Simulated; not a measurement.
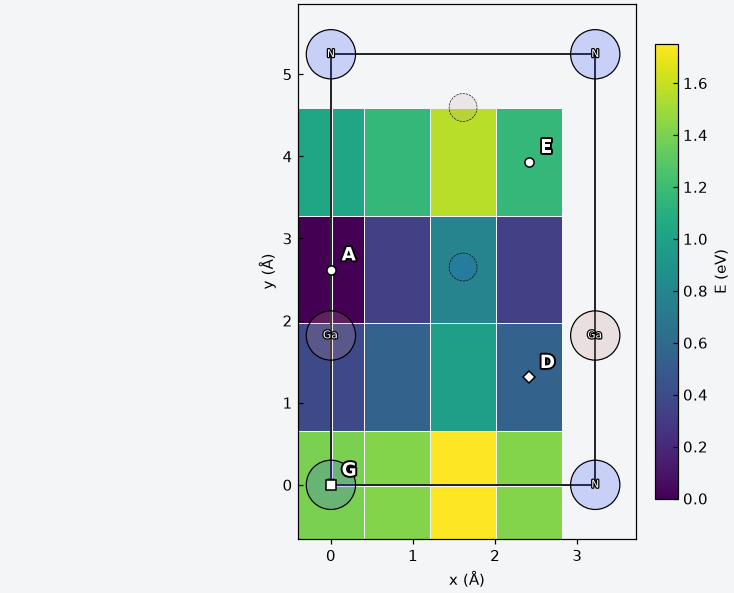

F on a GaN(100) slab cut from the P6_3mc phase, its upper half relaxed before the scan (16 atoms of substrate and one adsorbate in a 2 × 1 cell). F is moved over the surface cell; relaxed at each place: the height of the adsorbate's atoms; substrate rigid; the origin of the map has the adsorbate above N15. Places are given modulo a cell vector. The map is drawn in real space over the plane of the surface. The grid has 4 × 4 points; 12 points were computed and 4 follow by symmetry. Places are given in fractions of the 1 × 1 surface cell. Energies are in eV, from the lowest grid point. Method: DFT PBE, scalar-relativistic, plane waves, PAW. Settings: cutoff 420 eV, k-mesh 4×5×1, gaussian smearing 0.05 eV, spin-polarised.

Drawn: one coloured cell a grid point, labelled circles for the atoms of the top layer and small ones for the second layer, the outline of one cell of the plane, lettered points.

Question: Rank the lettered points by energy, lowest first.

Answer: A (0.00 eV), D (0.55 eV), E (1.17 eV), G (1.40 eV).

PAW datasets: the set soft_1.

Run time: the run behind this (17 atoms in its input) took 58 min of wall time on 4 threads of Arm Neoverse V2. Command: `dft run input.yaml --threads 4 --pin off --max-ram 12288MiB --backend cpu --events-out ev --progress --plain --runs-dir out`. The host was shared, so the time is rough. The program was a development build.
